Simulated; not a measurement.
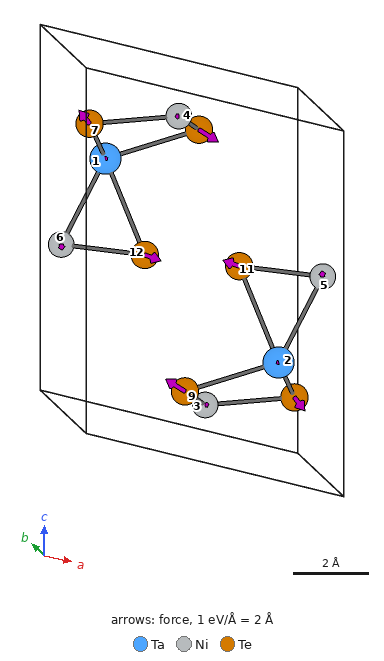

Starting geometry of solid TaNi2Te3 (set up in P2_1/m) with the computed forces as purple arrows. A ball-and-stick model of the cell of the calculation, seen slightly off an axis.

All numbers below come from DFT PBE+D3(BJ), scalar-relativistic, plane waves, PAW.

Input file:
```yaml
crystal:
  lattice:
    - [7.8211035531, 0.0, 0.0]
    - [0.0, 3.72261652, 0.0]
    - [-3.5564979687, 0.0, 9.8057017212]
  atoms:
    - { symbol: Ta, position: [0.2088641, 0.75, 0.69876021] }
    - { symbol: Ta, position: [0.7911359, 0.25, 0.30123979] }
    - { symbol: Ni, position: [0.59584864, 0.75, 0.09188177] }
    - { symbol: Ni, position: [0.40415136, 0.25, 0.90811823] }
    - { symbol: Ni, position: [0.96273063, 0.25, 0.56577746] }
    - { symbol: Ni, position: [0.03726937, 0.75, 0.43422254] }
    - { symbol: Te, position: [0.05783674, 0.25, 0.82751375] }
    - { symbol: Te, position: [0.94216326, 0.75, 0.17248625] }
    - { symbol: Te, position: [0.42806589, 0.25, 0.15944644] }
    - { symbol: Te, position: [0.57193411, 0.75, 0.84055356] }
    - { symbol: Te, position: [0.72790378, 0.75, 0.49430077] }
    - { symbol: Te, position: [0.27209622, 0.25, 0.50569923] }
basis:
  ecutwfc: 420
kpoints:
  mp_grid: { grid: [6, 10, 4] }
hamiltonian:
  xc: pbe
  dispersion: d3bj
scf:
  occupations: { method: gaussian, width: 0.1 }
output:
  forces: true
  stress: true
  eigenvalues: true
  write_density: true
  write_potential: true
  elf: true
  volumetric_format: npy
relax:
  adjacent_minimum: "off"
  f_tol: 0.005
  max_steps: 80
  cell: { stress_tol: 0.05 }
```

Command:
```bash
dft run input.yaml --threads 2 --pin off --max-ram 5120MiB --backend cpu --events-out ev --progress --plain --runs-dir out
```

### What follows when this structure is relaxed?

It isn't relaxed: the largest force vector, on Te atoms, is 0.36 eV/Å. The atoms end up moving mostly along the starting forces (cosine between the two patterns 0.95). The largest moves relative to the cell, 0.18 Å, are those of Te7 and Te8. Te8 goes along [3 0 −2]. By element the largest moves are Te 0.18 Å, Ni 0.08 Å, Ta 0.03 Å. The drawn cell changes as follows: a 7.821 → 7.384 Å (−5.6 %), b 3.723 → 3.672 Å (−1.3 %), c 10.431 → 10.010 Å (−4.0 %), β 109.9° → 106.6°; the volume changes by −8.9 %. Some distances before and after: Ta1–Ni4 2.880 → 2.828 Å, Ni5–Te12 2.698 → 2.735 Å, Ta1–Ni6 2.625 → 2.645 Å, Ta1–Te12 2.906 → 2.888 Å. Bond angles that change, for instance: Te10–Ni4–Te10 95.6° → 93.1°, Ni4–Te10–Ni4 95.6° → 93.1°. The space group stays P2_1/m (No. 11). The energy falls by 21.3 meV per atom in 6 accepted moves (7 points after the start). Largest force component: 0.34 eV/Å at the start, 0.0027 eV/Å at the end. Pressure: −0.98 GPa at the start and −0.01 GPa at the end. The SCF was repeated once at an unchanged geometry on a basis and grid sized afresh for the cell, which shifted the energy by 0.5 meV per atom at most.

Cost: the PBE+D3(BJ) cell relaxation behind this (12 atoms in its input) needed 19 min of wall time on 2 threads of Arm Neoverse V1. The host was shared with other jobs. The program was a development build.
